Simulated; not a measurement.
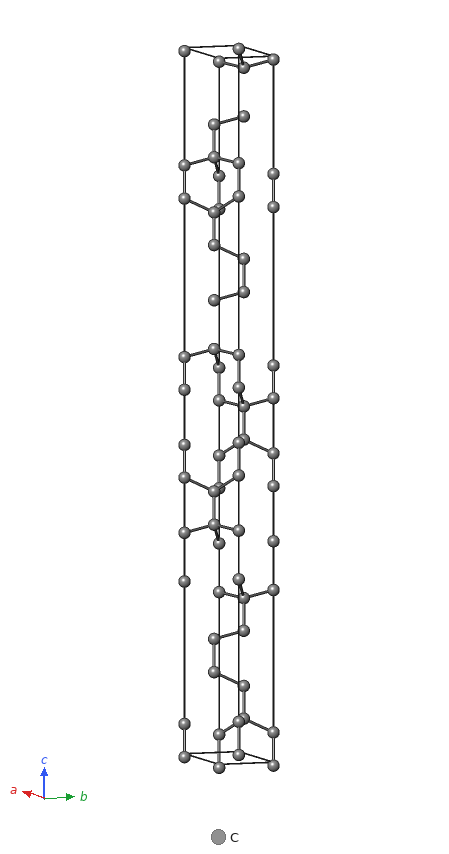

The crystal in a ball-and-stick representation, seen from a general direction. The conventional unit cell is outlined; an atom on or near a face, edge or corner is repeated at each equivalent position.

C, space group R3m (No. 160), a = 2.49 Å, b = 2.49 Å, c = 33.01 Å, α = 90.00°, β = 90.00°, γ = 120.00°.

Method: DFT LDA, scalar-relativistic, plane waves, PAW; plane waves to 420 eV, k-points about 0.29 Å⁻¹ apart, Gaussian smearing of 0.05 eV, no spin polarisation.

**How large a gap does the method give, if there is one?**

A semiconductor at this level, with a gap of 2.05 eV on the k-mesh (the true edges may lie between mesh points, so the gap can be somewhat smaller).

**What is the pressure at this volume?**

The computed pressure is -10.0 GPa (stretched: it would shrink). The stress isn't hydrostatic: its largest component is 25.8 GPa in size.

It goes back to an entry, possibly a prediction, of the Crystallography Open Database. The crystal was then opened or pressed together across a cut. It was run through an electronic-structure code as a DFT input.

At this level of theory the run's own cell isn't at rest (stretched, at -10 GPa and forces up to 3.0 eV/Å), so its distances can differ from those at equilibrium, the more so the softer the solid.

Run time: the LDA single point behind this (10 atoms in its input) took 6.9 s on 2 threads of Intel Xeon Platinum 8259CL (Skylake/Cascade Lake), with a peak memory of 0.44 GiB. The command was `dft run input.yaml --threads 2 --pin off --max-ram 5120MiB --backend cpu --events-out ev --progress --plain --runs-dir out`. The host was shared, and the program was a development build.
